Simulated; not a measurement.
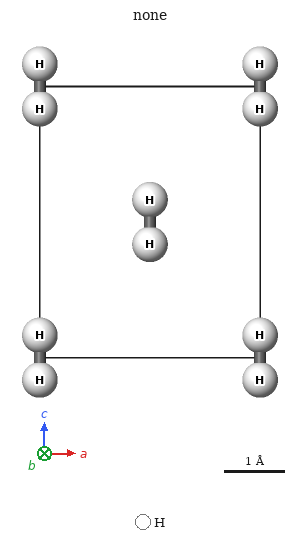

A crystal of H (set up in I4/mmm), relaxed (cell and atoms) with several dispersion corrections. The picture shows the result with none. Style: ball-and-stick. Shown: the conventional cell (2 times the calculation's cell), along the b axis. Lengths and directions refer to the drawn axes.

Computed with an electronic-structure code: PBE, built-in PAW. Set-up: plane-wave cutoff 420 eV; k-point mesh 11 × 11 × 11; occupations fermi-dirac; smearing width 0.05 eV; no spin polarisation; cell and atoms relaxed; force threshold 0.01 eV/Å.

```json
{"dispersion correction": "none", "volume (Å³/atom)": "15.737", "a (Å)": "3.712", "c (Å)": "4.569"}
{"dispersion correction": "D3(BJ)-ATM", "volume (Å³/atom)": "?", "a (Å)": "?", "c (Å)": "?"}
{"dispersion correction": "D3(BJ)", "volume (Å³/atom)": "12.344", "a (Å)": "3.413", "c (Å)": "4.237"}
{"dispersion correction": "D4", "volume (Å³/atom)": "12.674", "a (Å)": "3.446", "c (Å)": "4.269"}
```

Fill in the missing row.

Answer. With D3(BJ)-ATM the volume is the smallest of the series, below D3(BJ) (12.344). The calculation gives 12.317 Å³/atom (a = 3.400 Å, c = 4.261 Å). In order of volume: D3(BJ)-ATM < D3(BJ) < D4 < none; the spread is 27.8 %.

Whether another phase lies lower wasn't checked.

Run times: 4 timed runs behind this (inputs of 2 atoms) took 4.7 to 8.4 s of wall time each, on 2 threads of Arm Neoverse V2. For example: PBE+D3(BJ) cell relaxation, 4.7 s; PBE+D4 cell relaxation, 7.6 s; PBE cell relaxation, 8.4 s. This isn't a like-for-like benchmark. The hosts were shared with other jobs. The program was a development build.
